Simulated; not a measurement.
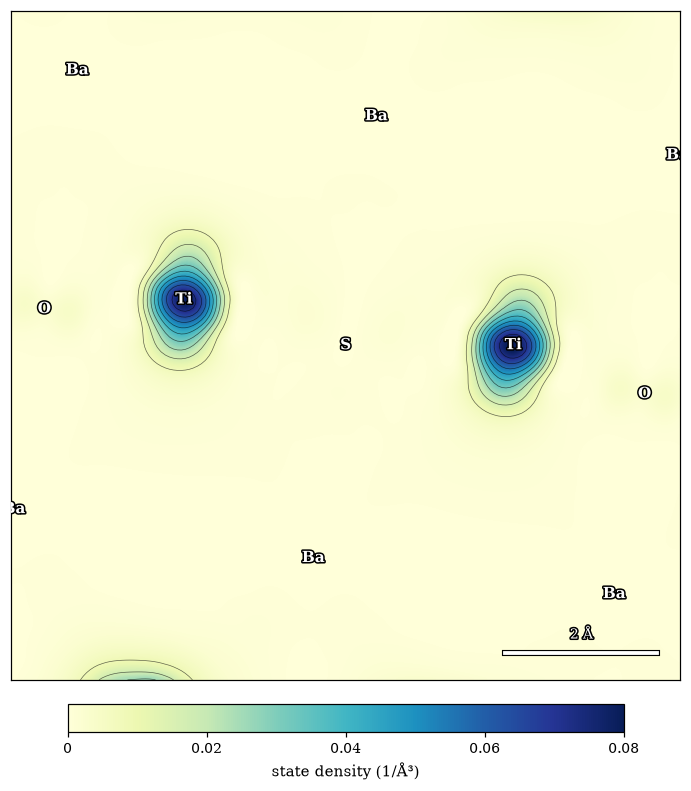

The picture shows: S on an oxygen site in BaTiO3 (40-site supercell, relaxed). Density of the Kohn–Sham states between +0.87 and +1.48 eV from the Fermi level (set midway between the highest filled and lowest empty level), scaled to one electron: a map on a plane through the defect site (centre) and two of its neighbours; periodic copies of the defect may show near the edges.

Host space group Amm2; k mesh 2×2×2, Gaussian smearing of 0.05 eV; spin-polarised. Periodic copies of the defect are only 8.0 Å apart, so its states may overlap. The defect started at one place with small seeded moments; other sites and spin states weren't tried.

All numbers below come from an electronic-structure code, DFT PBE, scalar-relativistic, plane waves, PAW.

In a PAW calculation such maps are meaningful between the atoms, not at the nuclei.

Question: Is this a localised defect state, and where does it sit?

Answer: The summed density of these states is spread over much of the cell: about 30 % lies on the 15 atoms within 3.1 Å of the site, out of 40.
Shares are sums over atomic cells sized by the Bader volumes.
Projected on a minimal set of atomic orbitals, a measure other than the cells, its character is Ti 3d (90 %) and O 2p (10 %).
The window holds 2.8 one-electron states a cell.
The perfect supercell's gap on this k mesh is 1.9 eV (semilocal functionals narrow gaps, and a coarse mesh can miss the band edges).

Run times: 4 timed runs behind this (inputs of 40 atoms) took 17 s to 30 min of wall time each, on 4 threads of Arm Neoverse N1. Launch command: `dft run input.yaml --threads 4 --pin off --max-ram 10240MiB --backend cpu --events-out ev --progress --plain --runs-dir out`. The hosts were shared, and the program was a development build.
